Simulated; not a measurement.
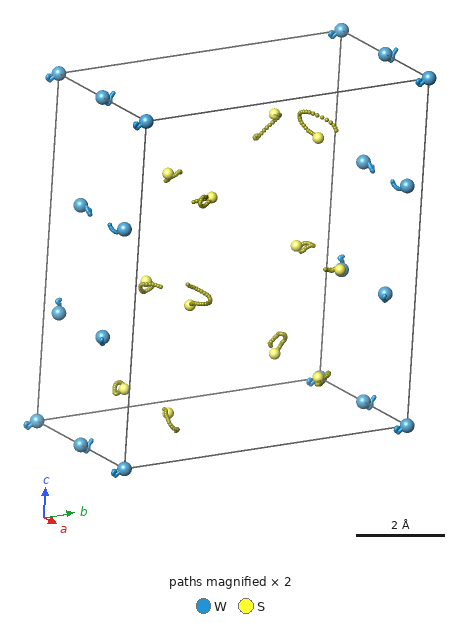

First-principles dynamics of an 18-atom cell of WS₂ (set up in R3m), 80 fs long. Dots mark each atom's position at evenly spaced times, in the colour of its element; spheres stand at the starting positions. The excursions are magnified 2 times. Seen slightly off an axis in the simulation cell.

Computed with DFT PBE+D3(BJ), scalar-relativistic, plane waves, PAW. Run with plane-wave cutoff 420 eV; k-point mesh 2 × 2 × 2; Fermi-Dirac smearing 0.103 eV; volume 1.04 times that of the reference cell; Langevin thermostat (NVT); set temperature 1200 K; time step 1.5 fs; friction 0.02 per fs.

Input file:
```yaml
crystal:
  lattice:
    - [-6.3991163519, 0.0, 0.0]
    - [-1.599779088, 0.9236328871, 6.2444357483]
    - [-1.599779088, 8.3126959837, 0.0]
  atoms:
    - { symbol: W, position: [0.5, 0.0, 0.0] }
    - { symbol: W, position: [0.6666666667, 0.0, 0.3333333333] }
    - { symbol: W, position: [0.8333333333, 0.0, 0.6666666667] }
    - { symbol: W, position: [0.0, 0.0, 0.0] }
    - { symbol: W, position: [0.1666666667, 0.0, 0.3333333333] }
    - { symbol: W, position: [0.3333333333, 0.0, 0.6666666667] }
    - { symbol: S, position: [0.9998, 0.2509, 0.7499] }
    - { symbol: S, position: [0.1664666667, 0.2509, 0.0832333333] }
    - { symbol: S, position: [0.3331333333, 0.2509, 0.4165666667] }
    - { symbol: S, position: [0.4998, 0.2509, 0.7499] }
    - { symbol: S, position: [0.6664666667, 0.2509, 0.0832333333] }
    - { symbol: S, position: [0.8331333333, 0.2509, 0.4165666667] }
    - { symbol: S, position: [0.1126666667, 0.743, 0.8063333333] }
    - { symbol: S, position: [0.2793333333, 0.743, 0.1396666667] }
    - { symbol: S, position: [0.446, 0.743, 0.473] }
    - { symbol: S, position: [0.6126666667, 0.743, 0.8063333333] }
    - { symbol: S, position: [0.7793333333, 0.743, 0.1396666667] }
    - { symbol: S, position: [0.946, 0.743, 0.473] }
basis:
  ecutwfc: 420
kpoints:
  mp_grid: { grid: [2, 2, 2], shift: [0.5, 0.5, 0.5] }
hamiltonian:
  xc: pbe
  dispersion: d3bj
scf:
  occupations: { method: fermi_dirac, width: 0.1034 }
  lower_state_search: "off"
  convergence: { dr2_threshold: 1.0e-07 }
output:
  forces: true
  stress: true
md:
  timestep: 1.5
  n_steps: 53
  ensemble: nvt_langevin
  temperature: 1200.0
  initial_velocities: maxwell_boltzmann
  seed: 81732
  friction: 0.02
```

Launched with:
```bash
dft run input.yaml --threads 4 --pin off --max-ram 5120MiB --backend cpu --events-out ev --progress --plain --runs-dir out
```

Q: What do the traces tell about the motion?

A: Root-mean-square distances from the starting positions over the second half, with the common drift of all atoms taken out: S 0.20 Å, W 0.13 Å. The run lasts only 80 fs, too short to tell vibration from diffusion.

The run took about 5 core-minutes on a shared host.
